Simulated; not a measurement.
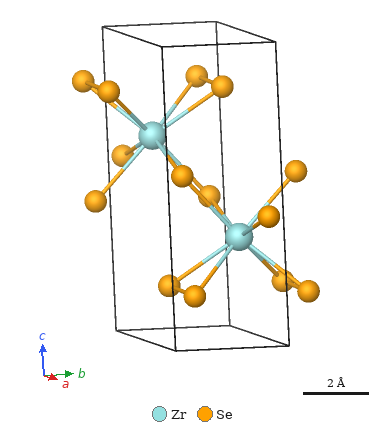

A ball-and-stick rendering, viewed slightly off an axis. The edges of the conventional unit cell are marked. Some atoms of the next cells are drawn as well.

Bond cut-offs: Se–Se up to 2.78 Å, Se–Zr up to 3.46 Å (cut-off distances).

The composition is ZrSe$_{3}$.

Q: Which atoms are bonded to Zr?

A: Eight Se at about 2.7 to 2.9 Å. Some metal-metal contacts may not be counted.

Q: What kind of network do the bonds form?

A: The contacts within bonding distance build ZrSe3 layers parallel to (001).

The structure comes from a structure as deposited in the Crystallography Open Database. The picture shows the end point of a geometry optimisation with DFT, r2SCAN+rVV10, plane waves, PAW.

Time and hardware: the r2SCAN+rVV10 relaxation behind this (8 atoms in its input) took 3.6 min of wall time on 2 threads of AMD EPYC 7R13 (Zen 3), with a peak memory of 1.5 GiB. The host was shared with other jobs. The program was a development build.
